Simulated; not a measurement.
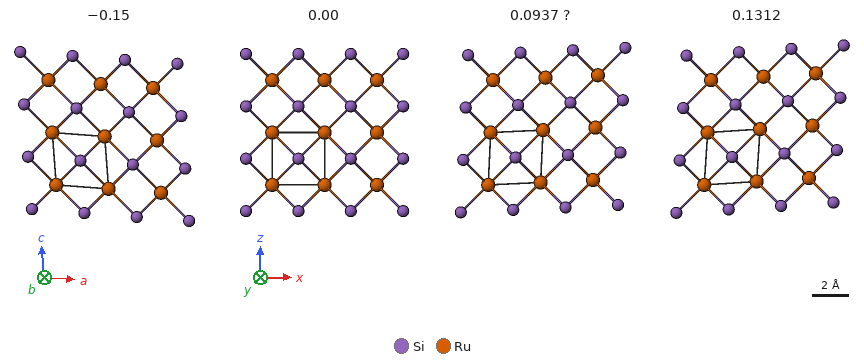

Energy scan for crystalline SiRu (Pm-3m), in which the cell is strained in shear in the xz plane, with the atoms kept at their fractional coordinates. x, y and z are the Cartesian axes of the input. The picture is a ball-and-stick view of the cell of the calculation, repeated 2 × 2 × 2 with one cell outlined, seen along the b axis.

These are results of DFT LDA, scalar-relativistic, plane waves, PAW, not measurements. Settings: plane-wave cutoff 420 eV; k-point mesh 16 × 16 × 16; occupations gaussian; smearing width 0.15 eV; no spin polarisation. Energies (free energies at the smearing named) are counted from the cell as listed in its source, which wasn't relaxed.

```tsv
engineering shear strain	E − E(ref) (meV/atom)
−0.1500	80.1
−0.0750	17.0
0.0000	0.0
0.0375	3.9
0.0562	9.2
0.0937	?
0.1125	41.7
0.1312	59.0
```

One row is withheld. What is its energy?

A straight line between the two neighbours gives 30.8 meV/atom. A cubic through the four nearest rows (0.0375, 0.0562, 0.1125, 0.1312) gives, with Lagrange weights, (−0.2012)(3.9) + (0.5018)(9.2) + (1.0009)(41.7) + (−0.3015)(59.0) = 27.8 meV/atom. The calculation gives 27.8 meV/atom, so the cubic is right to the digits shown and the straight line 3.0 meV/atom too high, as the curve bends upwards here.

The whole profile:

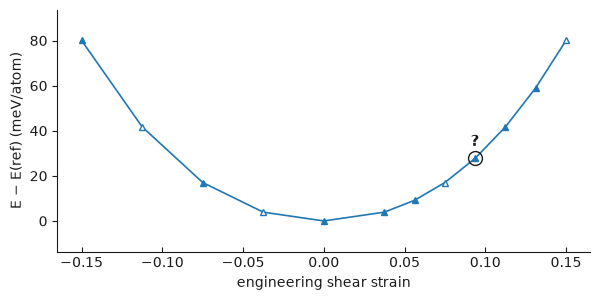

Timing: 8 of the runs behind this (LDA single point; inputs of 2 atoms) took 1.9 to 8.4 s of wall time each (median 6.8 s), on one thread (processor not recorded). The program was a development build.
